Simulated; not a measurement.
# Single-point calculation, with input and output: GaAs (part 2 of 2)

Continued. System: GaAs (slab, 16 atoms in the cell). Method: DFT PBEsol, scalar-relativistic, plane waves, PAW, no spin polarisation; cutoff 420 eV, 9×6×1 k-mesh, Gaussian smearing of 0.05 eV. The structure derives from a Materials Project entry.

Geometry of the input (Å; fractional positions):
```
3.9891  0.0000  0.0000
0.0000  6.5763  0.0000
0.0000  0.0000  26.5155
Ga 0.0000  0.0000  0.2829
As 0.0000  0.6260  0.2829
Ga 0.5000  0.5000  0.3263
As 0.5000  0.1260  0.3263
Ga 0.5000  0.0000  0.4131
As 0.5000  0.6260  0.4131
Ga 0.0000  0.5000  0.4566
As 0.0000  0.1260  0.4566
Ga 0.0000  0.0000  0.5434
As 0.0000  0.6260  0.5434
Ga 0.5000  0.5000  0.5869
As 0.5000  0.1260  0.5869
Ga 0.5000  0.0000  0.6737
As 0.5000  0.6260  0.6737
Ga 0.0000  0.5000  0.7171
As 0.0000  0.1260  0.7171
```

Output, continued
```
  k-point 0: bands = ["-33.5816", "-33.5816", "-33.5798", "-33.5798", "-33.5616", "-33.5616", "-33.5507", "-33.5507", "-33.5451", "-33.5451", "-33.4051", "-33.4051", "-33.4033", "-33.4030", "-33.3962", "-33.3960", "-33.3900", "-33.3895", "-33.3894", "-33.3892", "-33.2337", "-33.2336", "-33.2325", "-33.2325", "-33.2250", "-33.2250", "-33.2214", "-33.2214", "-33.2160", "-33.2160", "-32.7434", "-32.7434", "-32.7418", "-32.7418", "-32.6955", "-32.6955", "-32.6486", "-32.6486", "-32.6457", "-32.6457", "-13.2091", "-13.2090", "-13.1709", "-13.1709", "-13.1644", "-13.1644", "-13.0908", "-13.0907", "-13.0822", "-13.0813", "-13.0596", "-13.0596", "-13.0482", "-13.0467", "-13.0047", "-13.0044", "-12.9618", "-12.9606", "-12.9510", "-12.9502", "-12.9341", "-12.9162", "-12.8928", "-12.8618", "-12.8531", "-12.8525", "-12.8189", "-12.8075", "-12.8039", "-12.7997", "-12.6721", "-12.6710", "-12.6494", "-12.6490", "-12.6070", "-12.6070", "-12.5676", "-12.5675", "-12.5571", "-12.5571", "-10.7534", "-10.3479", "-9.7940", "-9.2899", "-9.0107", "-8.6603", "-8.1561", "-8.0507", "-4.8785", "-4.7395", "-4.5072", "-4.4914", "-3.4140", "-2.2448", "-2.0744", "-1.9956", "-1.0270", "-0.6649", "-0.4543", "-0.2947", "-0.1564", "0.1776", "0.5644", "0.5786", "0.6577", "0.8741", "1.2226", "1.2816", "1.5846", "1.6197", "1.7686", "2.0022", "2.0518", "2.7949", "3.3071", "3.5703", "3.6547", "3.6959", "4.2481", "4.2830", "4.7660", "4.8178", "5.6461", "5.6632", "5.7786", "5.9260", "6.1154", "6.2097", "6.2567", "6.2607", "6.5342", "6.5451", "6.5504", "6.7749", "7.3510"]
  k-point 1: bands = ["-33.5816", "-33.5816", "-33.5798", "-33.5798", "-33.5616", "-33.5616", "-33.5508", "-33.5507", "-33.5451", "-33.5451", "-33.4051", "-33.4051", "-33.4033", "-33.4031", "-33.3962", "-33.3960", "-33.3900", "-33.3895", "-33.3894", "-33.3893", "-33.2337", "-33.2336", "-33.2325", "-33.2325", "-33.2250", "-33.2250", "-33.2214", "-33.2214", "-33.2160", "-33.2160", "-32.7434", "-32.7434", "-32.7418", "-32.7418", "-32.6955", "-32.6955", "-32.6486", "-32.6486", "-32.6457", "-32.6457", "-13.2090", "-13.2090", "-13.1709", "-13.1709", "-13.1643", "-13.1643", "-13.0907", "-13.0906", "-13.0814", "-13.0806", "-13.0596", "-13.0596", "-13.0474", "-13.0460", "-13.0047", "-13.0044", "-12.9623", "-12.9609", "-12.9507", "-12.9501", "-12.9340", "-12.9187", "-12.8907", "-12.8639", "-12.8532", "-12.8528", "-12.8181", "-12.8082", "-12.8037", "-12.8001", "-12.6722", "-12.6713", "-12.6495", "-12.6491", "-12.6071", "-12.6070", "-12.5676", "-12.5676", "-12.5572", "-12.5572", "-10.6752", "-10.2780", "-9.7380", "-9.2566", "-9.1817", "-8.8171", "-8.2831", "-8.1413", "-4.8518", "-4.4555", "-4.2998", "-4.2141", "-3.6108", "-2.3522", "-1.9359", "-1.7901", "-0.9038", "-0.8434", "-0.5912", "-0.2277", "0.0621", "0.2365", "0.3163", "0.6199", "0.7006", "0.7386", "0.7765", "1.1518", "1.4743", "1.6425", "1.6461", "1.8824", "2.4479", "2.8232", "3.3177", "3.4647", "3.6987", "3.7097", "3.9319", "4.1621", "4.6913", "4.7394", "5.7204", "5.7762", "5.7832", "5.7899", "5.9568", "6.2343", "6.3465", "6.3966", "6.6756", "6.8062", "6.8256", "6.8824", "7.2572"]
  k-point 2: bands = ["-33.5816", "-33.5816", "-33.5798", "-33.5798", "-33.5616", "-33.5616", "-33.5508", "-33.5507", "-33.5451", "-33.5451", "-33.4051", "-33.4051", "-33.4032", "-33.4031", "-33.3962", "-33.3961", "-33.3898", "-33.3895", "-33.3894", "-33.3894", "-33.2337", "-33.2337", "-33.2325", "-33.2325", "-33.2250", "-33.2250", "-33.2214", "-33.2214", "-33.2160", "-33.2160", "-32.7434", "-32.7434", "-32.7418", "-32.7418", "-32.6955", "-32.6955", "-32.6486", "-32.6486", "-32.6457", "-32.6457", "-13.2089", "-13.2089", "-13.1710", "-13.1710", "-13.1641", "-13.1640", "-13.0905", "-13.0904", "-13.0798", "-13.0794", "-13.0595", "-13.0595", "-13.0454", "-13.0445", "-13.0046", "-13.0044", "-12.9627", "-12.9616", "-12.9503", "-12.9499", "-12.9333", "-12.9247", "-12.8848", "-12.8694", "-12.8534", "-12.8532", "-12.8160", "-12.8103", "-12.8032", "-12.8012", "-12.6723", "-12.6718", "-12.6495", "-12.6493", "-12.6071", "-12.6071", "-12.5677", "-12.5676", "-12.5573", "-12.5573", "-10.4488", "-10.0893", "-9.6115", "-9.5879", "-9.1580", "-9.1413", "-8.5283", "-8.3566", "-4.7301", "-4.0899", "-3.9543", "-3.5150", "-3.4895", "-2.8728", "-1.6832", "-1.2243", "-1.1522", "-1.0574", "-0.4682", "-0.3805", "-0.0545", "0.2448", "0.3721", "0.4178", "0.5124", "0.7261", "0.7694", "0.8756", "1.2298", "1.3884", "1.6006", "1.6157", "2.4621", "2.7130", "3.1443", "3.3962", "3.7792", "3.8729", "4.0638", "4.1927", "4.7655", "4.8856", "5.2664", "5.2743", "5.5848", "5.9383", "6.1149", "6.1708", "6.5159", "6.6651", "6.6767", "6.8373", "6.8427", "7.1315", "7.1389"]
  k-point 19: bands = ["-33.5809", "-33.5809", "-33.5802", "-33.5802", "-33.5615", "-33.5615", "-33.5500", "-33.5500", "-33.5454", "-33.5454", "-33.4055", "-33.4055", "-33.4019", "-33.4019", "-33.3960", "-33.3960", "-33.3897", "-33.3897", "-33.3895", "-33.3895", "-33.2341", "-33.2341", "-33.2318", "-33.2318", "-33.2243", "-33.2242", "-33.2213", "-33.2213", "-33.2163", "-33.2163", "-32.7426", "-32.7426", "-32.7422", "-32.7422", "-32.6955", "-32.6955", "-32.6490", "-32.6490", "-32.6450", "-32.6450", "-13.2362", "-13.2362", "-13.1722", "-13.1722", "-13.1424", "-13.1424", "-13.0881", "-13.0881", "-13.0851", "-13.0850", "-13.0689", "-13.0689", "-13.0419", "-13.0418", "-13.0202", "-13.0202", "-12.9645", "-12.9645", "-12.9509", "-12.9509", "-12.9070", "-12.9069", "-12.8871", "-12.8871", "-12.8515", "-12.8515", "-12.8135", "-12.8135", "-12.8009", "-12.8009", "-12.6606", "-12.6605", "-12.6398", "-12.6398", "-12.6211", "-12.6211", "-12.5684", "-12.5684", "-12.5572", "-12.5572", "-9.0532", "-9.0532", "-8.8742", "-8.8742", "-8.6948", "-8.6948", "-7.8967", "-7.8967", "-4.7783", "-4.7783", "-4.6772", "-4.6772", "-4.4397", "-4.4397", "-4.1710", "-4.1710", "-1.3470", "-1.3470", "-0.7927", "-0.7927", "-0.4999", "-0.4999", "-0.2806", "-0.2806", "-0.1087", "-0.1087", "0.0055", "0.0055", "0.1544", "0.1544", "1.3240", "1.3240", "2.2131", "2.2131", "3.5674", "3.5674", "3.8578", "3.8578", "4.1096", "4.1096", "4.8071", "4.8071", "5.1869", "5.1869", "5.4638", "5.4638", "6.2941", "6.2941", "7.0816", "7.0816", "7.2118", "7.2118", "8.0257", "8.0257", "8.1835"]
```

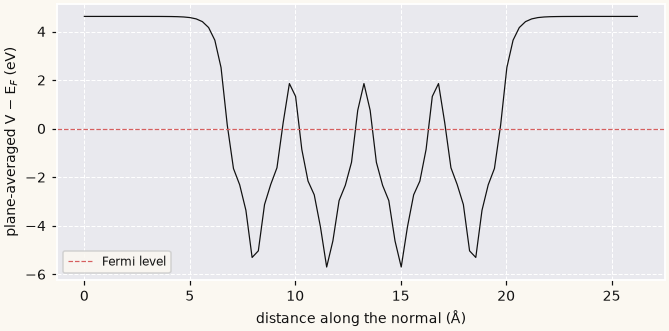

**Figure 1.** Plane average of the electrostatic potential energy of an electron across the cell, from the Fermi level. The vacuum level lies 4.62 eV above the Fermi level.

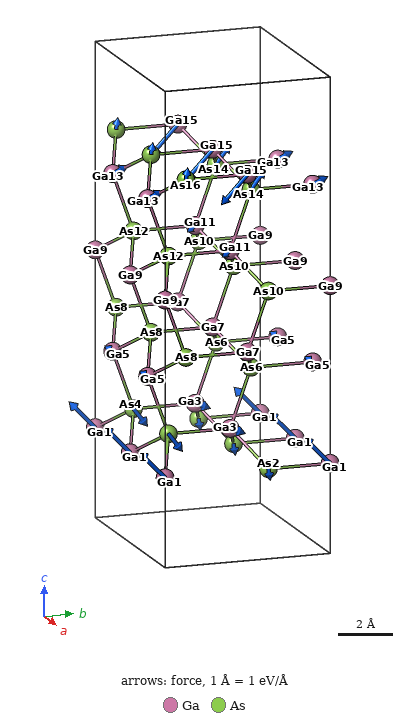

**Figure 2.** Forces on the atoms as blue arrows (ball-and-stick view of the 2 × 1 repeat of the cell, with the vacuum cut short, seen slightly off an axis; atoms are numbered from 1 in the order of the input). The largest act on Ga1, Ga15 (1.55 eV/Å); As4, As14 (0.95 eV/Å); Ga3, Ga13 (0.69 eV/Å); As2, As16 (0.49 eV/Å). The geometry is not a stationary point of this energy.

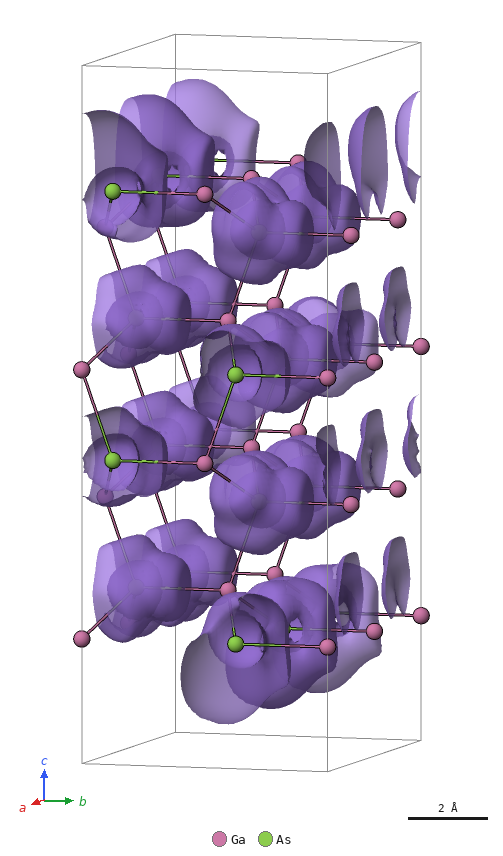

**Figure 3.** Isosurface of the electron localisation function at 0.6 (purple), seen slightly off an axis. Only the valence region is drawn (cores and ρ < 0.01 e/Å³ removed). Sticks mark near contacts. Counts are for one cell; the picture repeats the cell along the surface. Along the contacts the grid gives the following. Core electrons are frozen (PAW), so the fields are smoothed inside the atomic spheres.

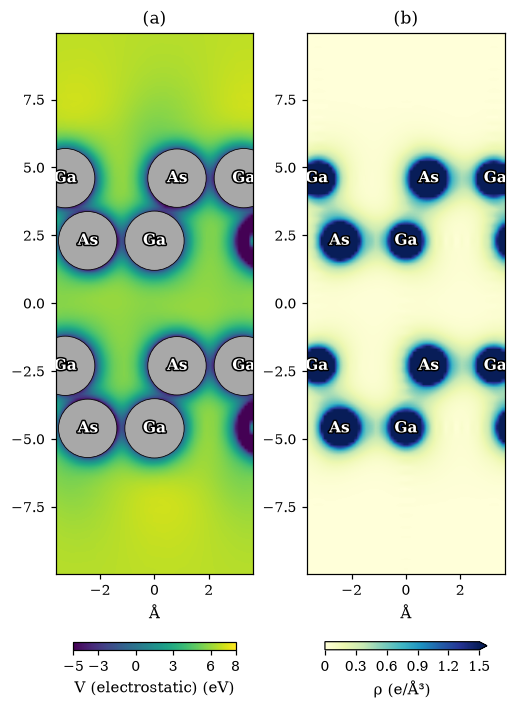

**Figure 4.** (a) electrostatic potential (local pseudopotential plus Hartree) felt by an electron; (b) valence charge density (pseudo) on the (100) plane of the calculation cell, a cut from vacuum to vacuum. Grey discs, where drawn, cover atomic cores. Atoms in the plane: Ga and As. Ga–As (2.46 Å): ρ at the midpoint is about 0.5 e/Å³, with its minimum of 0.43 e/Å³ about 1.1 Å from Ga. The density dies away to nearly zero in the vacuum.

The PBEsol single point behind this (16 atoms in its input) needed 2.7 min (wall time) on 2 threads of Arm Neoverse V2, with a peak memory of 2.1 GiB. The command was `dft run input.yaml --threads 2 --pin off --max-ram 5120MiB --backend cpu --events-out ev --progress --plain --runs-dir out`. The host was shared, so the time is rough. The program was a development build.
